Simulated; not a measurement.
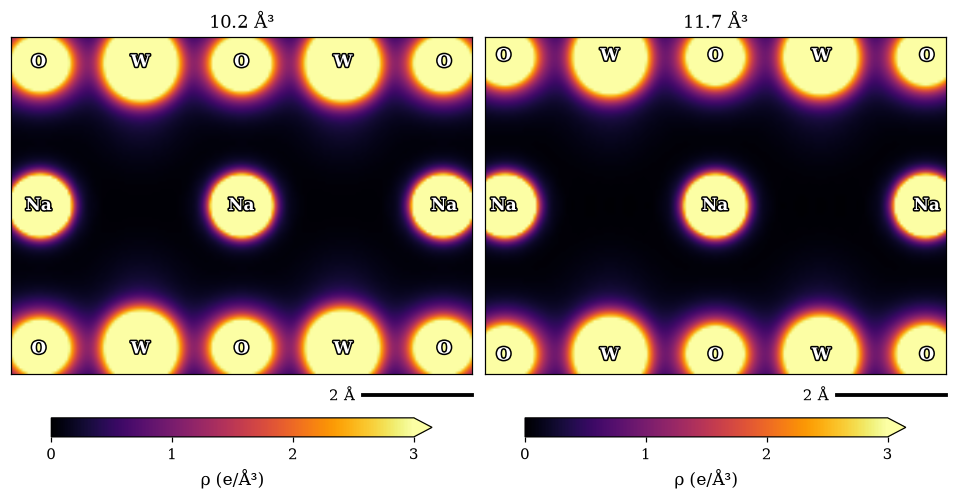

NaWO3. The valence charge density (pseudo) of cells scaled evenly to different volumes (given per atom above each panel), on the (101̄) plane of each (indices in the axes of the cell below), at one length scale and on one colour scale.

Computed without spin polarisation.

Method: DFT r2SCAN, scalar-relativistic, plane waves, PAW.

Core electrons are frozen (PAW), and the valence fields are smoothed inside the atomic spheres.

The largest cell:

```
Na W O
1.0
     3.87646    0.00000    0.00000
     0.00000    3.87646    0.00000
     0.00000    0.00000    3.87646
Na W O
1 1 3
Direct
  0.00000 0.00000 0.00000
  0.50000 0.50000 0.50000
  0.50000 0.50000 0.00000
  0.00000 0.50000 0.50000
  0.50000 0.00000 0.50000
```

| volume (Å³/atom) | W–O contact in the plane (Å) | ρ at its midpoint (e/Å³) | pressure (GPa) | 
| --- | --- | --- | --- |
| 10.25 | 1.857 | 1.201 | 38.9 | 
| 10.95 | 1.899 | ? | ? | 
| 11.65 | 1.938 | 0.978 | 0.0 | 

What values belong in the row with question marks?

Over the known rows ln ρ falls by 2.54 per Å of W–O distance (the line through the two), which gives 1.080 e/Å³ at 1.899 Å; the calculation gives 1.079 e/Å³. For the pressure, a straight line in volume between the neighbouring rows gives 19.5 GPa; the calculation gives 16.3, lower because pressure rises ever faster on compression.

Run times: 3 timed runs behind this (r2SCAN single point; inputs of 5 atoms) needed 13 to 82 s of wall time each, on one thread of Arm Neoverse V1. Launch command: `dft run input.yaml --threads 1 --pin off --max-ram 2560MiB --backend cpu --events-out ev --progress --plain --runs-dir out`. The hosts were shared, so the times are rough. The program was a development build.
